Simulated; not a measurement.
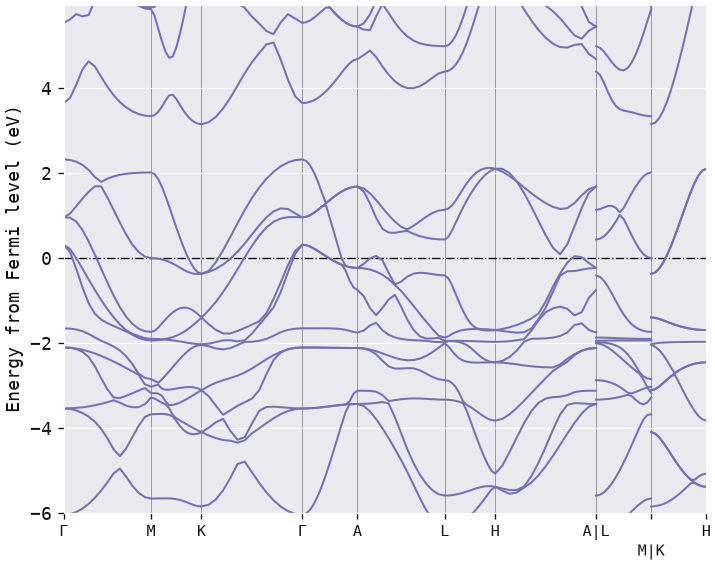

Band structure. Energies are counted from the Fermi level.

**Which Bravais lattice do the labels of the path belong to?**

A hexagonal (primitive) lattice: the path Γ–M–K–Γ–A–L–H–A|L–M|K–H runs through the special points of its Brillouin zone.

Structure: CdI2-type NiTe2, space group P-3m1, 3 atoms in the cell; a = 3.861 Å, c = 5.297 Å (hexagonal axes).

Computed with an electronic-structure code: revPBE, built-in PAW, collinear spin, ferromagnetic start that ends with little or no moment, no spin-orbit coupling, 8×8×5 k mesh, 420 eV cutoff, Fermi-Dirac smearing of 0.05 eV.

**Is there a gap at the Fermi level?**

A metal: bands cross the Fermi level along this path.

**Which levels at H lie nearest to the Fermi level?**

At H the nearest levels lie 1.70 eV below and 2.10 eV above the Fermi level.

Spin-orbit coupling is left out, which matters for Te. The PAW data sets were made with another functional. Bands are joined in order of energy, so crossings between the computed points show as kinks or gaps.

Time and hardware: the revPBE band structure behind this (3 atoms in its input) needed 5.9 s on 2 threads of AMD EPYC 9R45 (Zen 5), with a peak memory of 0.57 GiB. The host was shared, so the time is rough. The program was a development build.
